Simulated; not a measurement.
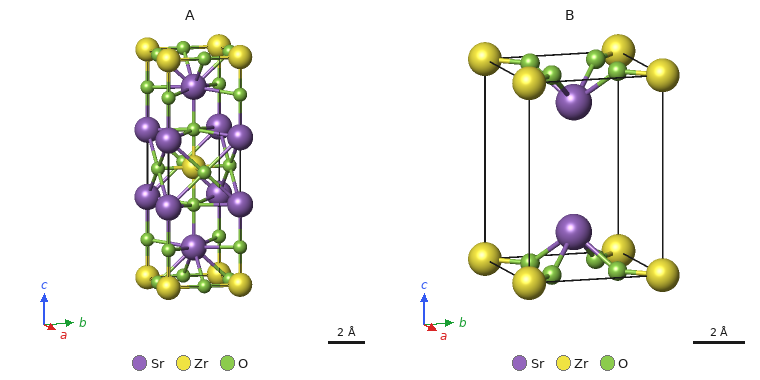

Two structures of Sr$_{2}$ZrO$_{4}$, each relaxed to rest (conventional cells in solid outline, small ones repeated, not to one scale). Method: DFT PBE, scalar-relativistic, plane waves, PAW, without spin polarisation.

Question: Characterise the two forms.

Answer: A: K₂NiF₄ type, I4/mmm. B: 7 atoms a cell on a primitive tetragonal lattice, P4/mmm.

Question: Compare their energies: which is lower?

Answer: A is lower, by 1126 meV/atom at this level of theory (energies at zero smearing). Volumes: A 15.8, B 36.5 Å³/atom.

One or both may be structure types tried for this composition rather than known phases.

Timing: of two timed runs behind this (inputs of 7 atoms), the shorter took 4.5 min of wall time and the longer 15 min, on one thread of Arm Neoverse V1. The hosts were shared, so the times are rough. The program was a development build.
